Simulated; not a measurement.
**Run report: GdZn, single-point calculation**

GdZn (Pm-3m, 2 atoms in the cell), computed with DFT, LDA+U, all-electron LAPW, scalar-relativistic, Ueff = 6 eV on Gd f, spin-polarised.

The structure derives from an entry of the Crystallography Open Database. It belongs to a series of runs on one base structure; here: U = 6 eV on Gd f, LAPW. Figures and captions count atoms from 1; the log counts them from 0 in places.

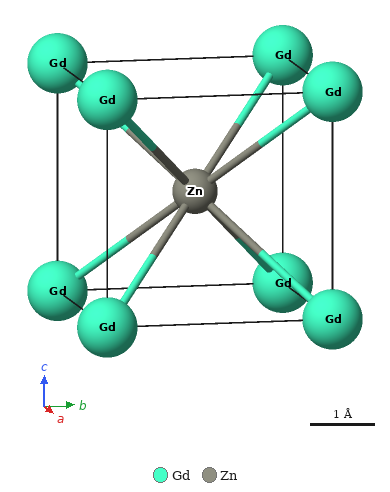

Fig. 1: The structure as given in the input (ball-and-stick view of the cell of the calculation, seen slightly off an axis).

Key numbers

```json
{"quantity": "outcome", "value": "converged"}
{"quantity": "space group (tolerance 0.01 Å)", "value": "Pm-3m (221)"}
{"quantity": "electrons in bands (core shells apart)", "value": "54"}
{"quantity": "free energy", "value": "−355288.8791 eV"}
{"quantity": "Fermi energy", "value": "13.944 eV"}
{"quantity": "net moment of the cell", "value": "7.66 μB"}
{"quantity": "integrated absolute moment", "value": "7.66 μB"}
{"quantity": "pressure", "value": "−5.91 GPa"}
{"quantity": "electronic character", "value": "metal"}
{"quantity": "largest force (length of the vector)", "value": "under 0.001 eV/Å"}
{"quantity": "hardware", "value": "1 thread of Arm Neoverse V1, 24 GiB of memory available, shared host"}
{"quantity": "wall time", "value": "64 s"}
{"quantity": "peak memory", "value": "0.59 GiB"}
```

Notes

DFT+U on an f shell has many self-consistent states, and spin–orbit coupling is left out here. The cell is under a tension of 5.9 GPa at this level, so it is not at its equilibrium volume.

Input file
```yaml
crystal:
  lattice:
    - [3.618, 0.0, 0.0]
    - [0.0, 3.618, 0.0]
    - [0.0, 0.0, 3.618]
  atoms:
    - { symbol: Gd, position: [0.0, 0.0, 0.0], spin: 7.0 }
    - { symbol: Zn, position: [0.5, 0.5, 0.5] }
magnetization:
  spin_polarized: true
kpoints:
  mp_grid: { grid: [11, 11, 11] }
scf:
  occupations: { method: fermi_dirac, width: 0.05 }
hamiltonian:
  xc: lda
  pseudopotentials: { kind: all_electron, lapw: { basis_error: 0.0005 } }
  hubbard: { sites: [{ species: Gd, l: f, u_eff: 6 }] }
output:
  forces: true
  stress: true
  eigenvalues: true
  hubbard: { sites: [{ species: Gd, l: f }] }
  populations: true
  dos: { projected: true, de: 0.1, e_range: [-10, 8] }
```

Run as:
```bash
dft run input.yaml --threads 1 --pin off --max-ram 3072MiB --backend cpu --events-out ev --progress --plain --runs-dir out
```

Log
```
Gd: projections on atomic orbitals take those of the free atom 1s2 2s2 2p6 3s2 3p6 3d10 4s2 4p6 4d10 4f7 5s2 5p6 5d1 6s2, of charge +0.00 (hamiltonian.pseudopotentials.projection_atoms)
Zn: projections on atomic orbitals take those of the free atom 1s2 2s2 2p6 3s2 3p6 3d10 4s2, of charge +0.00 (hamiltonian.pseudopotentials.projection_atoms)
LAPW: plane waves up to 7.482 Å⁻¹, error target 5.0e-4 eV per atom; small_component_spin mean_spin; Zn in spheres of 1.506 Å, 20 of its electrons in bands, Dirac shells []; Gd in spheres of 1.628 Å, 34 of its electrons in bands, Dirac shells [] (how accurate: hamiltonian.pseudopotentials.lapw.basis_error, Limitations)
Engine: dft, aarch64-unknown-linux-gnu
Pseudopotentials: kind: all_electron
Pseudopotential: Gd, LAPW, valence charge 34, lapw/all_electron/scalar/gaussian/Gd, Koelling and Harmon's equation, gaussian nucleus
Pseudopotential: Zn, LAPW, valence charge 20, lapw/all_electron/scalar/gaussian/Zn, Koelling and Harmon's equation, gaussian nucleus
Functional definition: SPW92
  exchange = slater_x
  correlation = pw_c
Crystal: 2 atoms, lattice volume = 47.359 Å³
Basis set: ecut = 213.27572182169297 eV, 341 PW (Γ), exchange–correlation at level 2
Bands: 37, of which v1, the nominal top of the filled ones, is band 27 counted from 1 (26 counted from 0)
Symmetry: 48 space group operations
Space group: Pm-3m (ITA 221), of the structure as read, at distance tolerance 3.6e-5 Å
Magnetic group: BNS 221.92 (UNI 1594), of the structure as read, at distance tolerance 3.6e-5 Å
k-points: 56 of 1331
Non-local potential: Gd, projectors of the file, none
Non-local potential: Zn, projectors of the file, none
Initial density: superposition of atomic densities (chi_scale 0.1, normalization cell)
Starting moments: Σ|m| = 7 μB on 1 of 2 sites
Initial wavefunctions: plane waves of lowest kinetic energy (no species holds an atomic orbital)
Functional: x = slater, c = lda
iter 1 solved again at ethr=8.22e-5 eV; its pass at ethr=1.00e-1 eV (dr2=4.44e-2 eV) is discarded
SCF iter   1: F=—  HF=-355288.978125 eV  |F-HF|=—  |Δ(HF+E_count)|=         —  Δρ=8.50e-3 (↑8.50e-3 ↓8.39e-3)  dr2=4.45e-2  dr2_m=1.99e-2  M=7.526 μB ∫|m|=7.529 μB  β_m=0.30  ethr=8.22e-5  ⟨swp⟩=3.0  Hψ=26512  notcnv=0
Mixer restart at iter 1: flushing history
preconditioner: auto → Kerker (q_TF=auto, 2.789 Å⁻¹)  [metal: Δε(μ)=0.029 eV  Ē_g=12.964 eV  σ=0.050 eV  W_gap=0.14  n_scr=18 (ndim 8)  ℏωp=28.6 eV  f_vac=0.000  D(μ)=1.84/eV (n_scr^D=18)]
spin=Collinear: Kerker preconditioning applied to the charge; magnetization (m = ρ↑ − ρ↓) channel mixes plain (no charge-response kernel on spin).
SCF iter   2: F=—  HF=-355288.837327 eV  |F-HF|=—  |Δ(HF+E_count)|=   1.41e-1  Δρ=6.42e-3 (↑4.79e-3 ↓6.42e-3)  dr2=2.47e-2  dr2_m=9.44e-3  M=7.533 μB ∫|m|=7.534 μB  β_m=0.32  ethr=8.22e-5  ⟨swp⟩=3.0  Hψ=13212  notcnv=0
SCF iter   3: F=—  HF=-355288.848905 eV  |F-HF|=—  |Δ(HF+E_count)|=   1.16e-2  Δρ=4.98e-3 (↑3.81e-3 ↓4.98e-3)  dr2=1.61e-2  dr2_m=5.57e-3  M=7.567 μB ∫|m|=7.569 μB  β_m=0.56  ethr=4.57e-5  ⟨swp⟩=2.0  Hψ=12302  notcnv=0
SCF iter   4: F=—  HF=-355288.878638 eV  |F-HF|=—  |Δ(HF+E_count)|=   2.97e-2  Δρ=1.41e-3 (↑1.06e-3 ↓1.41e-3)  dr2=3.80e-3  dr2_m=2.17e-4  M=7.632 μB ∫|m|=7.635 μB  β_m=0.60  ethr=2.98e-5  ⟨swp⟩=2.5  Hψ=12353  notcnv=0
SCF iter   5: F=—  HF=-355288.879410 eV  |F-HF|=—  |Δ(HF+E_count)|=   7.72e-4  Δρ=6.99e-4 (↑6.40e-4 ↓6.99e-4)  dr2=1.65e-3  dr2_m=1.23e-5  M=7.646 μB ∫|m|=7.649 μB  β_m=0.61  ethr=7.04e-6  ⟨swp⟩=2.0  Hψ=11969  notcnv=0
SCF iter   6: F=—  HF=-355288.879113 eV  |F-HF|=—  |Δ(HF+E_count)|=   2.98e-4  Δρ=3.94e-4 (↑3.48e-4 ↓3.94e-4)  dr2=4.96e-4  dr2_m=2.63e-6  M=7.653 μB ∫|m|=7.656 μB  β_m=0.77  ethr=3.05e-6  ⟨swp⟩=2.0  Hψ=11926  notcnv=0
iter 7 solved again at ethr=5.53e-8 eV; its pass at ethr=9.18e-7 eV (dr2=2.99e-5 eV) is discarded
SCF iter   7: F=—  HF=-355288.879102 eV  |F-HF|=—  |Δ(HF+E_count)|=   1.02e-5  Δρ=1.06e-4 (↑1.03e-4 ↓1.06e-4)  dr2=2.99e-5  dr2_m=7.79e-7  M=7.658 μB ∫|m|=7.662 μB  β_m=0.88  ethr=5.53e-8  ⟨swp⟩=2.0  Hψ=20057  notcnv=0
SCF iter   8: F=—  HF=-355288.879107 eV  |F-HF|=—  |Δ(HF+E_count)|=   4.40e-6  Δρ=3.81e-5 (↑3.81e-5 ↓3.27e-5)  dr2=4.07e-6  dr2_m=7.76e-8  M=7.657 μB ∫|m|=7.661 μB  β_m=0.94  ethr=5.53e-8  ⟨swp⟩=2.0  Hψ=11963  notcnv=0
SCF iter   9: F=—  HF=-355288.879106 eV  |F-HF|=—  |Δ(HF+E_count)|=   5.35e-7  Δρ=1.24e-5 (↑1.10e-5 ↓1.24e-5)  dr2=4.74e-7  dr2_m=7.95e-9  M=7.657 μB ∫|m|=7.660 μB  β_m=0.94  ethr=7.54e-9  ⟨swp⟩=2.0  Hψ=11960  notcnv=0
SCF iter  10: F=—  HF=-355288.879106 eV  |F-HF|=—  |Δ(HF+E_count)|=   4.46e-7  Δρ=4.39e-6 (↑4.38e-6 ↓4.39e-6)  dr2=4.46e-8  dr2_m=3.30e-10  M=7.657 μB ∫|m|=7.660 μB  β_m=0.97  ethr=8.77e-10  ⟨swp⟩=2.0  Hψ=11960  notcnv=0
SCF iter  11: F=-355288.879106 eV  HF=-355288.879106 eV  |F-HF|=4.67e-8  |Δ(HF+E_count)|=   1.50e-8  Δρ=2.64e-6 (↑2.57e-6 ↓2.64e-6)  dr2=2.22e-8  dr2_m=2.29e-11  M=7.657 μB ∫|m|=7.660 μB  ethr=8.26e-11  ⟨swp⟩=2.0  Hψ=11960  notcnv=0
SCF 1 converged in 11 iterations: F = -355288.879106 eV  dr2 = 2.22e-8
```

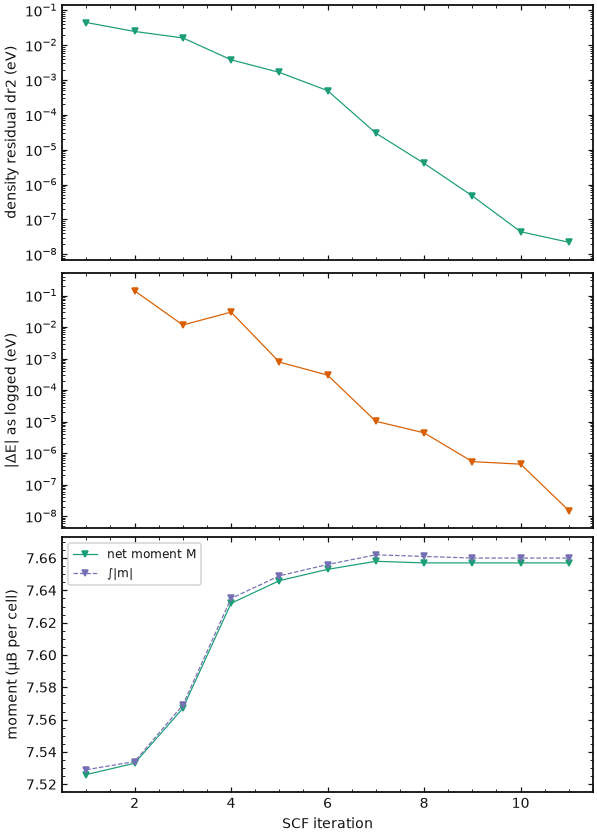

Fig. 2: Convergence of the self-consistent field: density residual dr2, size of the energy change and magnetic moment against the SCF iteration. The residual falls at every step. The net moment goes from 7.5 to 7.7 μB per cell.

```
SCF converged after 11 iterations
Magnetization: 7.6570 μB (30.8285 up, 23.1715 down)
Absolute magnetization: 7.6603 μB (∫|ρ↑−ρ↓|)
Spin contamination: 0.0094 ħ² per cell (⟨S²⟩ above its minimum at these occupations)
Per-site moments (μB) at R_I (Å): [(7.388855960897047, 1.6275210634670678), (0.07125476468346825, 1.505758800735522)]
Free energy (F): -355288.879106 eV
Harris-Foulkes:  -355288.879106 eV  (|F-HF|=4.67e-8)
Internal energy: -355288.867137 eV  (E = F + TS)
E sigma→0 (E₀):  -355288.873122 eV
Entropy (-TS):   -0.011968 eV (-5.984 meV/atom)
Fermi energy:    13.944312 eV
--- Per-component energies (eV) ---
  E_band       = -3354.538273
  E_kinetic    = 382740.025471
  E_xc         = -8472.663601
  E_hubbard    = 0.047931  (on-site DFT+U / exact-exchange correction)
  E_vhub       = -20.935029  (the Hubbard potential's part of the band-sum identity)
  E_electrostatic = -729556.276939  (all electrons and nuclei)
  E_smearing   = -0.011968  (= −TS)
  E_closure    = 0.000000  (closes the sum)
  E_atoms      = -355272.203876  (free atoms, spherical and without spin; not in F)
  Σ components = -355288.879106   (vs F -355288.879106, Δ=0.00e0)
  Basis errors (estimates in eV, not in F): energy 1.3e-4 per atom: plane waves 1.1e-4 (5.7e-5 summed), levels above the bands 4.6e-64, relativity 1.0e-7, radial functions 1.8e-5, core shells 6.6e-8; eigenvalues (radial functions only) 1.6e-6; not estimated: angular momenta, meshes, grids; target (lapw.basis_error) 5.0e-4; muffin-tin radii Zn 1.506 Å, Gd 1.628 Å
--- Forces (eV/Å), atoms counted from 1 ---
  atom   1  Gd    -0.00000000     0.00000000     0.00000000
  atom   2  Zn     0.00000000     0.00000000     0.00000000
  max |Σ_I F_I| component: 5.25e-30 eV/Å
--- Stress (GPa, compression-positive) ---
       -5.905141      -0.000000       0.000000
       -0.000000      -5.905141       0.000000
        0.000000       0.000000      -5.905141
  P = ⅓ Tr σ = -5.9051 GPa (-59.051 kbar)
--- Band table (eV; the first three rows and the last of 112) ---
  k-point 0 ↑: bands = ["-257.9185", "-257.9185", "-257.9185", "-129.8441", "-129.8441", "-129.8416", "-129.8416", "-129.8416", "-111.1879", "-65.8056", "-65.8056", "-65.8056", "-31.5094", "-8.7166", "-8.7166", "-8.7166", "5.7474", "5.7474", "5.7474", "5.7661", "5.7661", "5.7661", "5.7911", "6.8201", "6.8201", "6.8434", "7.0039", "7.0039", "7.0039", "13.3977", "13.3977", "17.9207", "17.9207", "17.9207", "18.6249", "18.6249", "18.6249"]
  k-point 1 ↑: bands = ["-257.9185", "-257.9185", "-257.9185", "-129.8441", "-129.8441", "-129.8416", "-129.8416", "-129.8416", "-111.1879", "-65.8056", "-65.8056", "-65.8056", "-31.5078", "-8.7482", "-8.7140", "-8.7140", "5.7421", "5.7488", "5.7488", "5.7597", "5.7676", "5.7676", "5.7876", "6.8293", "6.8355", "6.9705", "7.0041", "7.0041", "7.0086", "13.4123", "13.4263", "17.2342", "17.2342", "17.9311", "18.1346", "19.3830", "19.3830"]
  k-point 2 ↑: bands = ["-257.9185", "-257.9185", "-257.9185", "-129.8441", "-129.8441", "-129.8416", "-129.8416", "-129.8416", "-111.1879", "-65.8056", "-65.8056", "-65.8056", "-31.5036", "-8.8318", "-8.7069", "-8.7069", "5.7281", "5.7435", "5.7496", "5.7496", "5.7745", "5.7745", "5.7784", "6.8537", "6.8753", "7.0048", "7.0048", "7.0212", "7.3411", "13.2947", "13.5059", "16.4029", "16.4029", "17.4931", "17.9593", "20.4413", "20.4413"]
  k-point 55 ↓: bands = ["-251.9908", "-251.9908", "-251.9908", "-124.0366", "-124.0366", "-124.0366", "-124.0314", "-124.0314", "-111.1777", "-65.7959", "-65.7959", "-65.7959", "-28.3757", "-6.6914", "-6.6901", "-6.6901", "6.9525", "6.9607", "6.9607", "7.1495", "7.1495", "11.8129", "12.3682", "12.3682", "13.6807", "16.7945", "16.7955", "16.7955", "16.9052", "16.9082", "16.9082", "17.1608", "19.6626", "19.6626", "19.7021", "21.5682", "21.5682"]
Occupation matrices written to [file]
--- Löwdin populations: 2 sites ---
  site symbol       q [e]    m [muB]
     0     Gd     64.5973     7.6116
     1     Zn     29.0522    -0.0193
  spilling = 0.003729 (of n_electrons = 94.000000)
--- Occupation matrices: 1 shell (run DFT+U table (ortho-atomic); ε = 4.54e-5) ---
  Gd0 f_4F: site group Oh (m-3m)
  Gd0 f_4F up     Tr n = 6.9971  λ = 0.999 0.999 0.999 0.999 1.000 1.000 1.000  [xyz 1.00 (A2u 1.00) A2u(1.00) | 3× z3 0.33 (T1u 1.00) T1u(1.00) | 3× z(x2-y2) 0.33 (T2u 1.00) T2u(1.00)]
  Gd0 f_4F dn     Tr n = 0.0132  λ = 0.001 0.001 0.001 0.002 0.003 0.003 0.003  [3× z3 0.33 (T1u 1.00) T1u(1.00) | xyz 1.00 (A2u 1.00) A2u(1.00) | 3× z(x2-y2) 0.33 (T2u 1.00) T2u(1.00)]
  Tr n, λ and their labels are of the run-group-symmetrised matrices; stabiliser: 48 of 96 elements of G0×{1,Θ} (closed), max defect 4.2e-15 at τ = 9.6e-6
```

File occupations.tsv
```
# site	symbol	l	channel	k	occupation	cluster	real_ylm_label	real_ylm_weight	cubic_label	cubic_weight	pseudocubic_irrep	site_irrep	w_site_irrep	cell_site_irrep	w_cell_site_irrep
# projection_atom_Gd: 1s2 2s2 2p6 3s2 3p6 3d10 4s2 4p6 4d10 4f7 5s2 5p6 5d1 6s2
# projection_atom_Zn: 1s2 2s2 2p6 3s2 3p6 3d10 4s2
# site_irrep/w_site_irrep = the cluster's dominant irrep under the shell's site group (Mulliken, in the setting of the per-shell frame z, x; double-valued rows on a spinor block under rep=spin_orbital) and its weight, the cluster's purity; - without a site group
# cell_site_irrep/w_cell_site_irrep = the same under the site's group on the run's cell, the crystal's operations that keep its lattice, with its own per-shell comment where it differs; - as there, and where that group is no smaller or either group is refused
# per-shell comment: orbit = the lowest-index site symmetry-equivalent to the shell's (equal orbit: frames transported one onto the other, site_irrep comparable row by row); site group = Schoenflies (Hermann-Mauguin) with its order |G| and the Cartesian reference frame z, x its Mulliken setting refers to; rep = the representation it acts by
# run-wide comments: labels = the matrices that occupation, Tr n and the labels are of; stabiliser = how many of the operations of the cell's group, counted once without and once with time reversal, leave the matrices, ahead of any post-hoc average, as they are within tolerance, on spinors without spin-orbit coupling up to a turn of all spins (closed: these form a group); max_defect = the most by which one of these changes a shell's matrix (Frobenius norm, both spins together: an unpolarised matrix counts once for each spin)
# basis = run DFT+U table (ortho-atomic)
# labels = run-group-symmetrised matrices
# epsilon = 4.541418e-5 provisional = false under_converged = false
# stabiliser = 48/96 closed max_defect = 4.214476e-15 tolerance = 9.633802e-6
# site 0 Gd l=3_4F: orbit=0, site group Oh (m-3m), |G|=48, z=[0.000000, 0.000000, 1.000000], x=[1.000000, 0.000000, 0.000000], rep=spin
0	Gd	3_4F	up	0	0.999391	0	xyz	1.0000	xyz	1.0000	A2u	A2u	1.0000	-	-
0	Gd	3_4F	up	1	0.999460	1	z3	0.3333	x3	0.3333	T1u	T1u	1.0000	-	-
0	Gd	3_4F	up	2	0.999460	1	z3	0.3333	x3	0.3333	T1u	T1u	1.0000	-	-
0	Gd	3_4F	up	3	0.999460	1	z3	0.3333	x3	0.3333	T1u	T1u	1.0000	-	-
0	Gd	3_4F	up	4	0.999791	2	z(x2-y2)	0.3333	x(z2-y2)	0.3333	T2u	T2u	1.0000	-	-
0	Gd	3_4F	up	5	0.999791	2	z(x2-y2)	0.3333	x(z2-y2)	0.3333	T2u	T2u	1.0000	-	-
0	Gd	3_4F	up	6	0.999791	2	z(x2-y2)	0.3333	x(z2-y2)	0.3333	T2u	T2u	1.0000	-	-
# Tr n = 6.997145
0	Gd	3_4F	dn	0	0.001027	0	z3	0.3333	x3	0.3333	T1u	T1u	1.0000	-	-
0	Gd	3_4F	dn	1	0.001027	0	z3	0.3333	x3	0.3333	T1u	T1u	1.0000	-	-
0	Gd	3_4F	dn	2	0.001027	0	z3	0.3333	x3	0.3333	T1u	T1u	1.0000	-	-
0	Gd	3_4F	dn	3	0.001736	1	xyz	1.0000	xyz	1.0000	A2u	A2u	1.0000	-	-
0	Gd	3_4F	dn	4	0.002779	2	z(x2-y2)	0.3333	x(z2-y2)	0.3333	T2u	T2u	1.0000	-	-
0	Gd	3_4F	dn	5	0.002779	2	z(x2-y2)	0.3333	x(z2-y2)	0.3333	T2u	T2u	1.0000	-	-
0	Gd	3_4F	dn	6	0.002779	2	z(x2-y2)	0.3333	x(z2-y2)	0.3333	T2u	T2u	1.0000	-	-
# Tr n = 0.013152
```

File populations.tsv
```
# site	symbol	l	j	q_up	q_dn
# orbitals = lowdin
# n_electrons = 94.000000
# spilling = 0.003729
# projection_atom_Gd: 1s2 2s2 2p6 3s2 3p6 3d10 4s2 4p6 4d10 4f7 5s2 5p6 5d1 6s2
# projection_atom_Zn: 1s2 2s2 2p6 3s2 3p6 3d10 4s2
0	Gd	0_1S	-	1.000000	1.000000
0	Gd	0_2S	-	0.999992	0.999992
0	Gd	0_3S	-	0.999908	0.999907
0	Gd	0_4S	-	0.999011	0.998996
0	Gd	0_5S	-	0.983348	0.985296
0	Gd	0_6S	-	0.452654	0.450933
0	Gd	1_2P	-	3.000000	3.000000
0	Gd	1_3P	-	2.999994	2.999998
0	Gd	1_4P	-	2.999946	2.999927
0	Gd	1_5P	-	2.992706	2.984026
0	Gd	2_3D	-	4.999994	4.999999
0	Gd	2_4D	-	4.999973	4.999925
0	Gd	2_5D	-	1.679796	1.060679
0	Gd	3_4F	-	6.997145	0.013152
1	Zn	0_1S	-	0.999993	0.999993
1	Zn	0_2S	-	0.999698	0.999684
1	Zn	0_3S	-	0.993251	0.992917
1	Zn	0_4S	-	0.548684	0.572067
1	Zn	1_2P	-	2.999995	2.999994
1	Zn	1_3P	-	2.999290	2.999047
1	Zn	2_3D	-	4.975513	4.972038
```

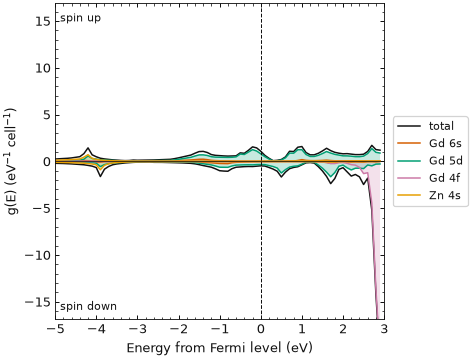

Fig. 3: Density of states (projected on atomic shells), with energies from the Fermi level. There are states at the Fermi level: a metal at this level of theory.

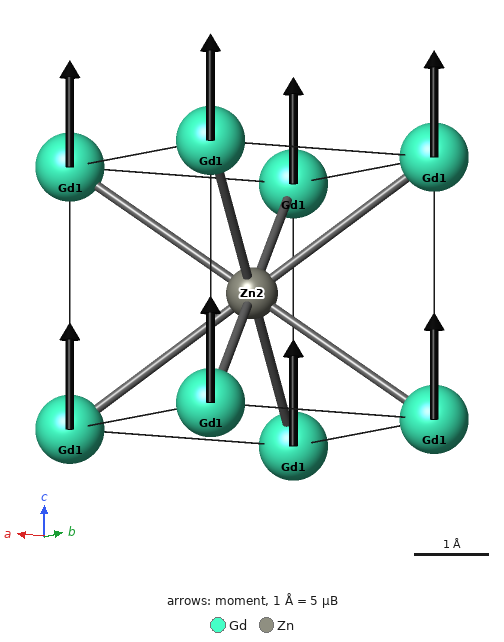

Fig. 4: Magnetic moments of the sites as black arrows (ball-and-stick view of the cell of the calculation, seen at an oblique angle; atoms are numbered from 1 in the order of the input); small moments hardly show. The run is collinear, so the axis drawn is arbitrary. Site moments: Gd1 (7.39 μB); Zn2 (0.07 μB). They are counted near the atoms and needn't add up to the moment of the cell.
